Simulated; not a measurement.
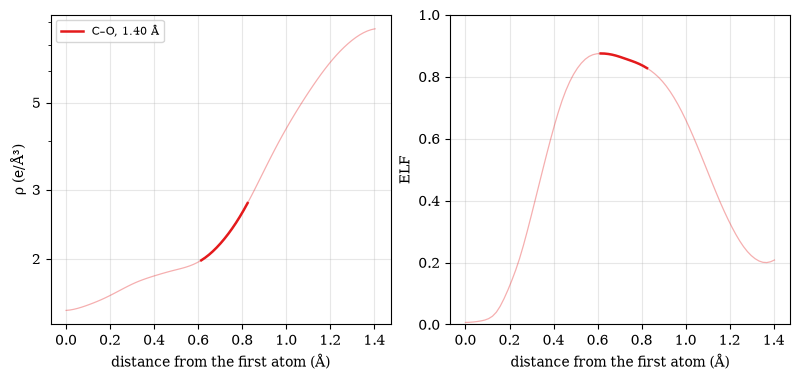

Figure. CO2. Valence electron density and electron localisation function along straight lines between neighbouring atoms. Thin, pale parts lie inside the atomic spheres.

Space group I-42d; a structure from a database of computed crystals, not necessarily the ambient phase; computed pressure about −8 GPa in this cell.

Level of theory: DFT r2SCAN, scalar-relativistic, plane waves, PAW.

The density is the valence pseudo-density of a PAW calculation; it isn't the true density close to the nuclei.

**What kind of bonding do the profiles show?**

C–O (1.40 Å): the density is about 2.2 e/Å³ at the midpoint; the ELF peaks at about 0.85 between the atoms, as expected for a shared but strongly polarised pair.

Time and hardware: the r2SCAN single point behind this (6 atoms in its input) needed 7.4 s (wall time) on 2 threads of virtual AMD Turin (Zen 5), with a peak memory of 0.52 GiB. The host was shared, so the time is rough. The program was a development build.
